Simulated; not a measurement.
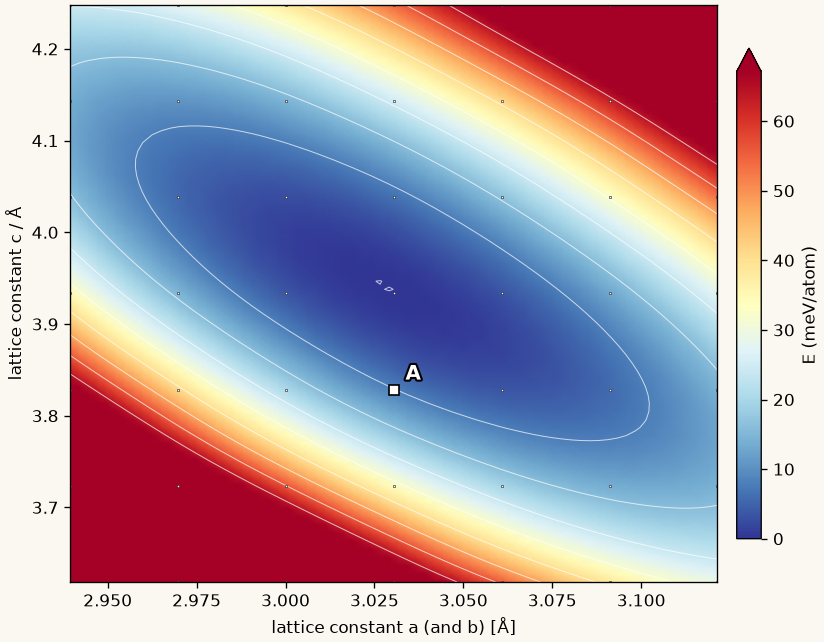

HgPt (P4/mmm, No. 123; 2 atoms in the cell). The energy is mapped over the lattice constants a and c of the conventional cell. The first coordinate is: lattice constant a (and b); the second: lattice constant c. Nothing is relaxed (symmetry fixes all fractional coordinates). Grid: 7 × 7 points. Points are written as (first, second). Energies: meV/atom, counted from the lowest grid point. Computed with DFT PBE, scalar-relativistic, plane waves, PAW. Settings: cutoff 420 eV, k-mesh 14×14×12 in the order of the run's cell vectors, gaussian smearing 0.15 eV, no spin polarisation.

The picture shows a smooth colour map with a few white contour lines, dots at the grid points, one colour for all values above the top of the scale, the point A. Between grid points the surface is interpolated.

> Is A at rest? If not, where is it pushed?

A, at (3.030 Å, 3.829 Å), is not a stationary point. The computed force is 280 meV/atom for each Å towards larger values of lattice constant a (and b) and 156 meV/atom for each Å towards larger values of lattice constant c.

Time and hardware: the run behind this (2 atoms in its input) took 13 min on one thread of Arm Neoverse N1. Command: `dft run input.yaml --threads 1 --pin off --max-ram 2048MiB --backend cpu --events-out ev --progress --plain --runs-dir out`. The host was shared, so the time is rough. The program was a development build.
